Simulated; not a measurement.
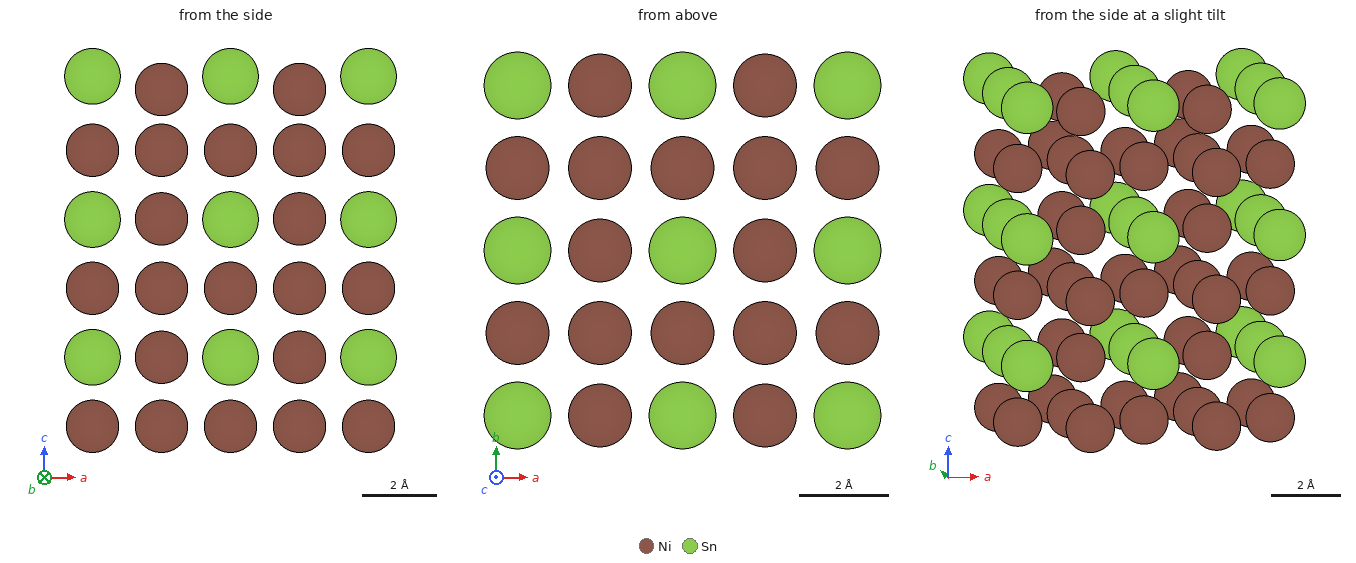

A spheres-only picture of a periodic slab, seen from the side, from above and from the side at a slight tilt. The surface normal points up in side views; the vacuum is left out. 2×2 cells are drawn in the plane, with atoms at the edges repeated.

The cell holds 9 Ni, 3 Sn. The slab was cut from bulk Ni3Sn (Pm-3m).

### What is its extent along the surface normal?

About 9 Å from the lowest to the highest atom.

### On which plane does the slab lie?

(1 0 0).

Level of theory and settings: DFT PBE, scalar-relativistic, plane waves, PAW, 420 eV cutoff, k-grid 8×8×1, Gaussian smearing of 0.1 eV, no spin polarisation (a spin-restricted run, not always the ground state).

### Estimate the work function for the two faces.

4.34 eV at the top and 4.79 eV at the bottom.

The starting point was a structure as deposited in the Crystallography Open Database, from which, or from its relaxed cell, a slab was cut. The atoms were relaxed in a fixed cell with DFT PBE, scalar-relativistic, plane waves, PAW, but for six held in place.

Run time: a run of the PBE relaxation behind this (12 atoms in its input) took 48 s (wall time) on 4 threads of AMD EPYC 9R45 (Zen 5), with a peak memory of 1.5 GiB. The command was `dft run input.yaml --threads 4 --pin off --max-ram 10240MiB --backend cpu --events-out ev --progress --plain --runs-dir out`. The host was shared, and the program was a development build.
